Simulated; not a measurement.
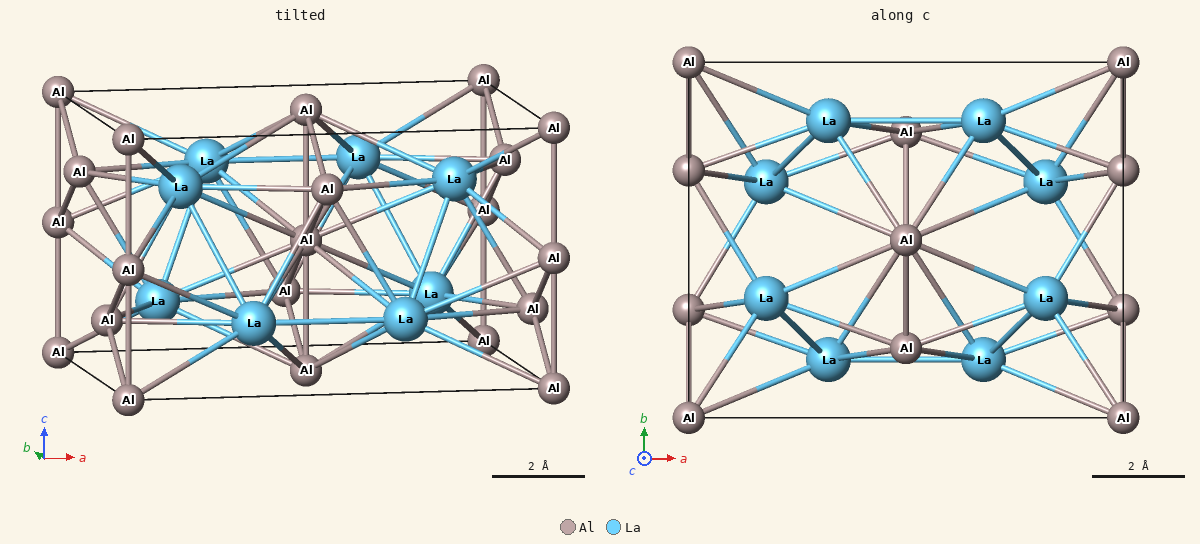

Structure drawing (ball-and-stick), viewed slightly off an axis and along the c axis. The frame is the conventional unit cell; atoms at its boundary are shown with their periodic copies.

Contacts drawn as bonds: Al–Al up to 2.95 Å, Al–La up to 3.71 Å, La–La up to 3.71 Å (cut-off distances).

Find the formula by counting the atoms in the cell.

LaAl. The cell holds 8 La, 8 Al, counting shared atoms by their share.

What are the crystal system and the lattice centring?

Base-centred orthorhombic.

What space-group symmetry does the structure have?

Cmcm (No. 63), with Al on 4c, Al on 4a and La on 8g.

What kind of network do the bonds form?

The bonds build a three-dimensional framework.

It goes back to a structure listed in the Materials Project. Atoms and cell were optimised with DFT PBE, scalar-relativistic, plane waves, PAW.

Cost: the PBE cell relaxation behind this (8 atoms in its input) took 17 s on 8 threads of Arm Neoverse V2, with a peak memory of 1 GiB. The host was shared, so the time is rough. The program was a development build.
